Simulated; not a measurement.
The input:

```yaml
crystal:
  lattice:
    - [3.90928706, 0.0, 0.0]
    - [0.0, 3.90928706, 0.0]
    - [0.0, 0.0, 5.52211514]
  atoms:
    - { symbol: Se, position: [0.0, 0.0, 0.5] }
    - { symbol: Zn, position: [0.0, 0.5, 0.23693637] }
    - { symbol: Zn, position: [0.5, 0.0, 0.76306363] }
    - { symbol: S, position: [0.5, 0.5, 0.0] }
hamiltonian:
  xc: pbesol
  pseudopotentials: { kind: paw }
kpoints:
  mp_grid: { grid: [7, 7, 5] }
  band_path:
    path:
      - [[0.0, 0.0, 0.0], [0.0, 0.5, 0.0], [0.5, 0.5, 0.0], [0.0, 0.0, 0.0], [0.0, 0.0, 0.5], [0.0, 0.5, 0.5], [0.5, 0.5, 0.5], [0.0, 0.0, 0.5]]
      - [[0.0, 0.5, 0.0], [0.0, 0.5, 0.5]]
      - [[0.5, 0.5, 0.0], [0.5, 0.5, 0.5]]
    npoints: 14
scf:
  occupations: { method: fermi_dirac, width: 0.05 }
  n_extra_bands: 10
output:
  forces: true
  stress: true
  eigenvalues: true
  fatbands: true
```

System: Zn2SeS, space group P-4m2, 4 atoms in the cell.

Method: PBEsol, built-in PAW, no spin polarisation, no spin-orbit coupling, 7×7×5 k mesh, 420 eV cutoff.

What does the calculation give for the electronic structure? The path is Γ–X–M–Γ–Z–R–A–Z|X–R|M–A.

The material is gapped. The gap along this path is 1.49 eV and direct: both edges lie at Γ. Two bands meet at the valence-band top at Γ: it is doubly degenerate (spin aside). The next level lies only 0.06 eV lower. The direct gaps are 4.83 eV at Z, 1.49 eV at Γ and 3.21 eV at R.

Spin-orbit coupling is left out, which matters for Se. The PAW data sets were made with another functional. LDA, GGA and most meta-GGA functionals understate gaps. The cell comes from a database of computed structures, and whether it is the stable form of this composition wasn't checked.

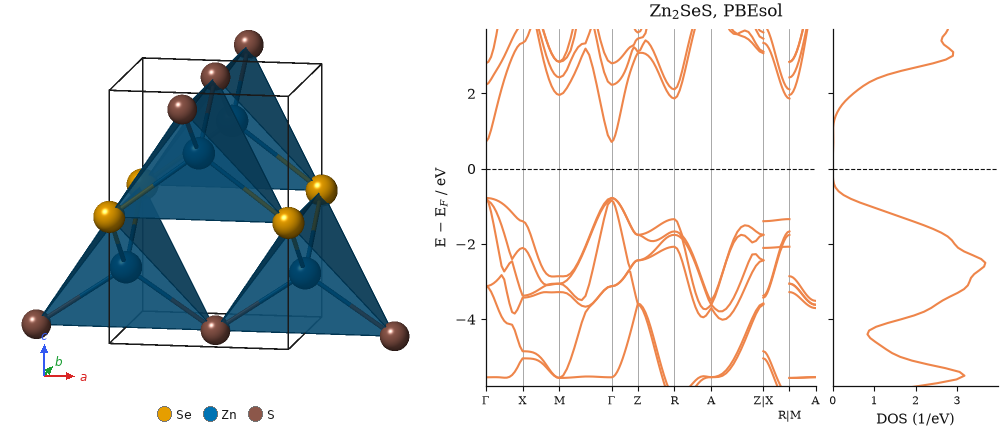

Band structure and density of states, beside the structure. Energies are counted from the Fermi level. The DOS curve is built from the levels of the k mesh with Gaussians 0.55 eV wide, which also blur the band edges; ripples of that width can come from the mesh.

Timing: a run of the PBEsol band structure behind this (4 atoms in its input) took 22 s on one thread of Intel Xeon at 2.3 GHz, with a peak memory of 0.48 GiB. The command was `dft run input.yaml --threads 1 --pin off --max-ram 3584MiB --backend cpu --events-out ev --progress --plain --runs-dir out`. The host was shared with other jobs. The program was a development build.
